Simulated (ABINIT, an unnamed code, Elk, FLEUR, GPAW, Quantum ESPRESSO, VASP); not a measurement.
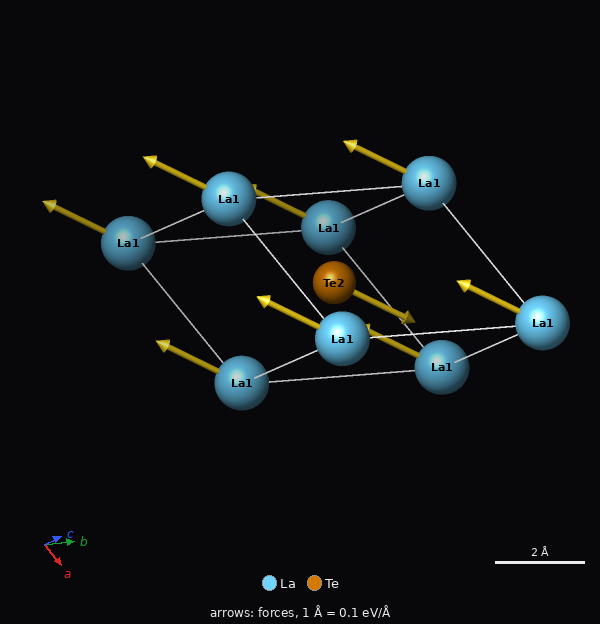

LaTe (2 atoms) with its atoms moved off their places at random, by some hundredths of an ångström. The arrows are the forces from unnamed-code LAPW (all-electron). The parent cell is a structure as deposited in the Crystallography Open Database.

```
La Te
1.0
     0.00000    3.21800    3.21800
     3.21800    0.00000    3.21800
     3.21800    3.21800    0.00000
La Te
1 1
Direct
  0.99319 0.00874 0.00306
  0.48979 0.50318 0.50677
```

The same cell was run in seven programs or potential sets. Alike in all runs: functional PBE; k mesh 7 × 7 × 7 on the run's cell of 2 atoms; occupations fermi-dirac, width 0.05 eV; no spin polarisation; no spin-orbit coupling. The table gives the Cartesian components of the force on La1; with the net force removed, that on Te2 is equal and opposite.

| program | Fx on La1 (eV/Å) | Fy on La1 (eV/Å) | Fz on La1 (eV/Å) |
| --- | --- | --- | --- |
| unnamed-code LAPW (all-electron) | -0.034 | 0.006 | -0.164 |
| ABINIT (JTH PAW PBE v2.0) | -0.032 | 0.005 | -0.164 |
| Quantum ESPRESSO (SSSP 1.3 efficiency) | -0.034 | 0.006 | -0.164 |
| Elk (all-electron) | -0.034 | 0.006 | -0.166 |
| FLEUR (all-electron) | -0.034 | 0.006 | -0.164 |
| VASP (PBE potentials, release 64 La, Te) | -0.034 | 0.006 | -0.164 |
| GPAW (PAW data 1.2.1) | ? | ? | ? |

Estimate the row of GPAW (PAW data 1.2.1).

(-0.034, 0.006, -0.163) eV/Å on La1. The medians of the other rows are -0.034, 0.006, -0.164 eV/Å.

How well do the programs agree?

The size of the force spans 0.167 to 0.170 eV/Å. Against the median force vectors, the rows deviate by 0.001 eV/Å rms or less as a rule and by 0.002 eV/Å at most. With one functional throughout, the spread comes from potentials, basis sets and numerical settings. Deviations count direction as well as size.

Notes on single rows: Elk (all-electron): with lmaxo under 10 this program's forces and energies of distorted or low-symmetry cells aren't converged; GPAW (PAW data 1.2.1): one-centre terms of the f shell are cut off.

How long it took:

|  | unnamed code | ABINIT | Quantum ESPRESSO | Elk | FLEUR | VASP | GPAW |
| --- | --- | --- | --- | --- | --- | --- | --- |
| wall time | 42 s | – | – | – | – | – | – |
| run on | 2 threads | 1 thread | 1 thread | 4 threads | 1 thread | 1 core | 1 thread |
| processor | Intel Xeon Platinum 8259CL (Skylake/Cascade Lake) | Arm Neoverse V1 | Intel Xeon 6975P-C (Granite Rapids) | Arm Neoverse V1 | Arm Neoverse V2 | Intel Xeon 6975P-C (Granite Rapids) | Arm Neoverse V2 |
| launch command | `dft run input.yaml --threads 2 --pin off --max-ram 5120MiB --backend cpu --events-out ev --progress --plain --runs-dir out` | `abinit run.abi > log 2>&1` | `OMP_NUM_THREADS=1 pw.x -in pw.in > pw.out` | `OMP_NUM_THREADS=4 elk` | `inpgen -f crystal.txt -profile fastHighL; fleur_MPI` | `mpirun -np 1 vasp_std > vasp.out` | `OMP_NUM_THREADS=1 python run.py` |

Each run was timed once on a shared host, so it is rough. A run may also have computed things that aren't shown. The unnamed code was a development build. The version of Quantum ESPRESSO was 7.5.
